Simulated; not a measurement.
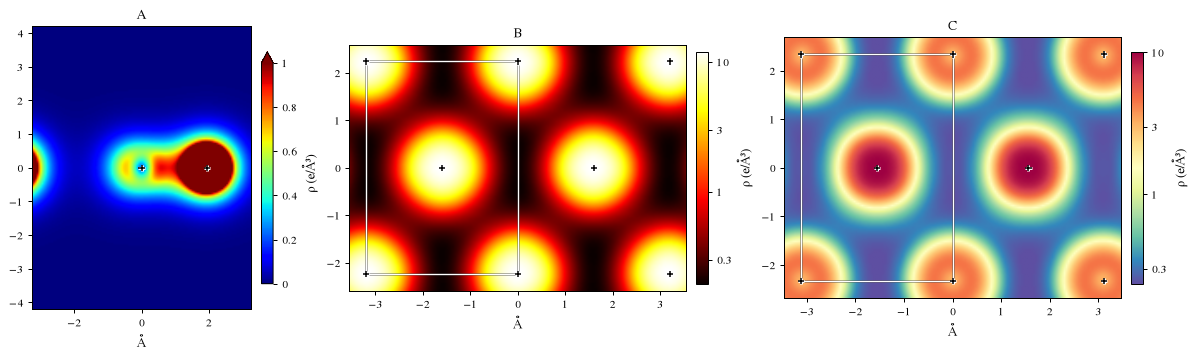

The valence electron density of 3 systems, each on a plane through atoms (crosses mark nuclei in the plane).

Computed with DFT PBEsol, scalar-relativistic, plane waves, PAW.

System 1: TaRu, the (11̄0) plane of the conventional cell. Space group P4/mmm; changed on purpose from its base cell (strain +0.080 along x and y, -0.080 along z, atoms carried along); computed pressure about −20 GPa in this cell; computed without spin polarisation.

```yaml
crystal:
  lattice:
    - [3.29724, 0.00000, 0.00000]
    - [0.00000, 3.29724, 0.00000]
    - [0.00000, 0.00000, 3.11788]
  atoms:
    - { symbol: Ta, position: [0.50000, 0.50000, 0.50000] }
    - { symbol: Ru, position: [0.00000, 0.00000, 0.00000] }
```

System 2: Pt, the (11̄0) plane of the conventional cell. Space group I4/mmm; a structure from a database of computed crystals, not necessarily the ambient phase; changed on purpose from its base cell (strain +0.0100 x Voigt [0, 0, 1, 0, 0, 0], atoms carried along); computed pressure about −13 GPa in this cell.

```
Pt
1.0
     3.16844    0.00000    0.00000
     0.00000    3.16844    0.00000
     0.00000    0.00000    3.20012
Pt
2
Cartesian
  0.0000 0.0000 0.0000
  1.5842 1.5842 1.6001
```

System 3: BAs (slab), the (110) plane of the calculation cell, a cut from vacuum to vacuum. 

```cif
data_structure
_symmetry_space_group_name_H-M 'P 1'
_symmetry_Int_Tables_number 1
_cell_length_a 3.3619
_cell_length_b 3.3619
_cell_length_c 23.8000
_cell_angle_alpha 90.000
_cell_angle_beta 90.000
_cell_angle_gamma 120.000
_cell_volume 232.95
loop_
_atom_site_label
_atom_site_type_symbol
_atom_site_fract_x
_atom_site_fract_y
_atom_site_fract_z
_atom_site_occupancy
B1 B 0.33333 0.66667 0.37815 1
As1 As 0.66667 0.33333 0.37815 1
```

### Which map belongs to which system?

Panel A is system 3, BAs: the plane holds B and As. B–As (1.94 Å): the density is about 0.93 e/Å³ at the midpoint. Panel B is system 2, Pt: the plane holds Pt. Pt–Pt (2.75 Å): ρ at the midpoint is about 0.38 e/Å³. Panel C is system 1, TaRu: the plane holds Ta and Ru. Ta–Ru (2.80 Å): the density is about 0.33 e/Å³ at the midpoint.

Wall time of the runs: PBEsol single point (2 runs), 8.8 to 12 s each on one thread; PBEsol cell relaxation (2 atoms), 13 s on 4 threads. They ran on Intel Xeon Platinum 8488C (Sapphire Rapids). Launch command of the longest: `dft run input.yaml --threads 4 --pin off --max-ram 11264MiB --backend cpu --events-out ev --progress --plain --runs-dir out`. Each time covers all that its run computed. The hosts were shared with other jobs. The program was a development build.
